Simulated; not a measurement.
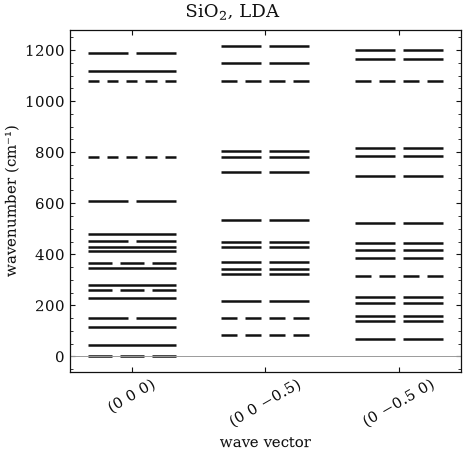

Figure. Phonon frequencies at several wave vectors (in fractions of the reciprocal vectors of the given cell) for SiO₂, space group P4_32_12 (No. 96). Imaginary frequencies are drawn as negative.

No frequency is imaginary, so the structure is stable to these displacements at the wave vectors computed. The highest mode among the wave vectors computed lies at 1217.1 cm⁻¹, at (0 0 −0.5) (at the zone centre itself the field of polar modes is left out).

Calculation: harmonic phonon frequencies at the irreducible points of a q mesh with atoms at rest in the given cell, q in fractions of the reciprocal cell vectors, no long-range term at q = 0, imaginary frequencies are negative, the first points where there are many; plane waves with PAW datasets. Level: LDA, no spin polarisation.

wave cutoff 420 eV; k mesh 6×6×4; occupations fixed; pressure 0 GPa; phonon method linear response; q mesh 2×2×2.

The given structure:
```yaml
crystal:
  lattice:
    - [4.94328, 0.00000, 0.00000]
    - [0.00000, 4.94328, 0.00000]
    - [0.00000, 0.00000, 6.86839]
  atoms:
    - { symbol: Si, position: [0.80444, 0.80444, 0.50000] }
    - { symbol: Si, position: [0.69556, 0.30444, 0.25000] }
    - { symbol: Si, position: [0.19556, 0.19556, 0.00000] }
    - { symbol: Si, position: [0.30444, 0.69556, 0.75000] }
    - { symbol: O, position: [0.26272, 0.38655, 0.81661] }
    - { symbol: O, position: [0.11345, 0.76272, 0.56661] }
    - { symbol: O, position: [0.73728, 0.61345, 0.31661] }
    - { symbol: O, position: [0.88655, 0.23728, 0.06661] }
    - { symbol: O, position: [0.76272, 0.11345, 0.43339] }
    - { symbol: O, position: [0.61345, 0.73728, 0.68339] }
    - { symbol: O, position: [0.23728, 0.88655, 0.93339] }
    - { symbol: O, position: [0.38655, 0.26272, 0.18339] }
```

Caveats: phonon interpolation lacks quadrupole term.

Input file:
```
crystal:
  lattice:
    - [4.9432770552, 0.0, 0.0]
    - [0.0, 4.9432770552, 0.0]
    - [0.0, 0.0, 6.86838846]
  atoms:
    - { symbol: Si, position: [0.8044407748, 0.8044407748, 0.5] }
    - { symbol: Si, position: [0.6955592252, 0.3044407748, 0.25] }
    - { symbol: Si, position: [0.1955592252, 0.1955592252, 0.0] }
    - { symbol: Si, position: [0.3044407748, 0.6955592252, 0.75] }
    - { symbol: O, position: [0.2627190551, 0.3865513349, 0.8166102386] }
    - { symbol: O, position: [0.1134486651, 0.7627190551, 0.5666102386] }
    - { symbol: O, position: [0.7372809449, 0.6134486651, 0.3166102386] }
    - { symbol: O, position: [0.8865513349, 0.2372809449, 0.0666102386] }
    - { symbol: O, position: [0.7627190551, 0.1134486651, 0.4333897614] }
    - { symbol: O, position: [0.6134486651, 0.7372809449, 0.6833897614] }
    - { symbol: O, position: [0.2372809449, 0.8865513349, 0.9333897614] }
    - { symbol: O, position: [0.3865513349, 0.2627190551, 0.1833897614] }
basis:
  ecutwfc: 420
kpoints:
  mp_grid: { grid: [6, 6, 4] }
hamiltonian:
  xc: lda
scf:
  occupations: { method: fixed }
output:
  eigenvalues: true
phonons:
  method: dfpt
  dielectric: true
  rigid_motions: translations
  qmesh: [2, 2, 2]
  temperatures: { t_max: 1000, t_step: 100 }
  qpath:
    path:
      - [[0.0, 0.0, 0.0], [0.0, 0.5, 0.0], [0.5, 0.5, 0.0], [0.0, 0.0, 0.0], [0.0, 0.0, 0.5], [0.0, 0.5, 0.5], [0.5, 0.5, 0.5], [0.0, 0.0, 0.5]]
      - [[0.0, 0.5, 0.0], [0.0, 0.5, 0.5]]
      - [[0.5, 0.5, 0.0], [0.5, 0.5, 0.5]]
    npoints: 8
```

Command:
```bash
dft run input.yaml --threads 4 --pin off --max-ram 12288MiB --backend cpu --events-out ev --progress --plain --runs-dir out
```

Cost: the LDA phonon run behind this needed 12 min on 4 threads of Intel Xeon Platinum 8488C (Sapphire Rapids), with a peak memory of 2.4 GiB. The host was shared, so the time is rough. The program was a development build.
